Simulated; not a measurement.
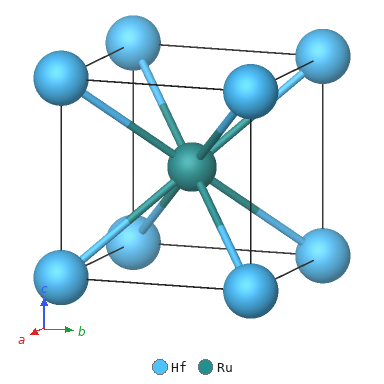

System: HfRu, space group Pm-3m (No. 221). The picture shows the conventional cell.

Structure:
```yaml
crystal:
  lattice:
    - [3.23300, 0.00000, 0.00000]
    - [0.00000, 3.23300, 0.00000]
    - [0.00000, 0.00000, 3.23300]
  atoms:
    - { symbol: Hf, position: [0.00000, 0.00000, 0.00000] }
    - { symbol: Ru, position: [0.50000, 0.50000, 0.50000] }
```

How it was computed, with an electronic-structure code: volume and cell lengths of one structure relaxed by several density functionals; plane waves with PAW datasets, Γ-centred k mesh. All runs: no spin polarisation.

occupations Gaussian; smearing width 0.1 eV.

The space group named is that of the starting cell.

Predict the volume by functional. The cases: PBE; LDA; PBE+D3(BJ).

LDA gives 16.11 Å³/atom, PBE+D3(BJ) 16.67 Å³/atom and PBE 17.13 Å³/atom.

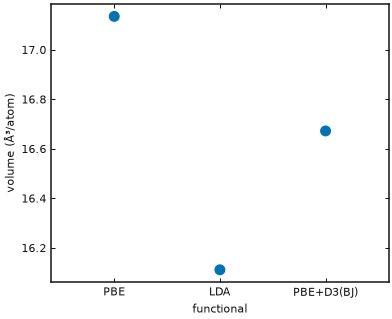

Wall time of the runs with 2 atoms in the input, where recorded: PBE cell relaxation, 31 s; PBE+D3(BJ) cell relaxation, 32 s; LDA cell relaxation, 33 s. They ran on one thread of Arm Neoverse V1. Each time covers all that its run computed. The hosts were shared, and the program was a development build.
